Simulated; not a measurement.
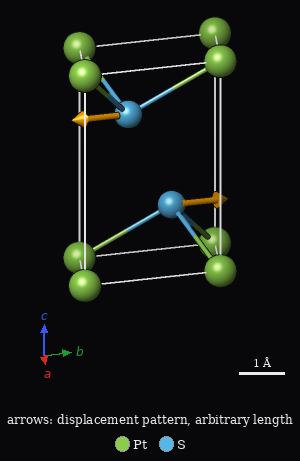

The lowest optical mode of crystalline PtS$_{2}$, space group P-3m1 (No. 164), at the zone centre. Displacements are drawn as orange arrows; their common scale and sign are arbitrary. Style: ball-and-stick. Shown: the cell of the calculation, from a free direction.

Level of theory: DFT PBEsol, scalar-relativistic, plane waves, PAW.

The input:
```yaml
crystal:
  lattice:
    - [3.5715569969, 0.0, 0.0]
    - [-1.7857784985, 3.0930590904, 0.0]
    - [0.0, 0.0, 4.767229828]
  atoms:
    - { symbol: Pt, position: [0.0, 0.0, 0.0] }
    - { symbol: S, position: [0.3333333333, 0.6666666667, 0.2510159166] }
    - { symbol: S, position: [0.6666666667, 0.3333333333, 0.7489840834] }
basis:
  ecutwfc: 420
kpoints:
  mp_grid: { grid: [12, 12, 8] }
hamiltonian:
  xc: pbesol
scf:
  occupations: { method: gaussian, width: 0.02 }
output:
  eigenvalues: true
phonons:
  method: dfpt
  eigenvectors: true
```

Command:
```bash
dft run input.yaml --threads 1 --pin off --max-ram 4096MiB --backend cpu --events-out ev --progress --plain --runs-dir out
```

Frequencies are those without the non-analytic (LO–TO) term.

### Is the structure stable against all modes at this point?

Yes: this softest mode has a real frequency, and so have all others here. That speaks for this wave vector alone: the rest of the zone isn't judged here. This is the E_g mode (doubly degenerate; one member of the set is drawn) at 298 cm⁻¹, the lowest optical level, Raman-active by symmetry. The Pt atoms stay at rest; atoms of one kind move against one another, with no net shift of their sublattice.

The PBEsol phonon run behind this took 91 s (wall time) on one thread of Arm Neoverse V2, with a peak memory of 1.1 GiB. The host was shared, and the program was a development build.
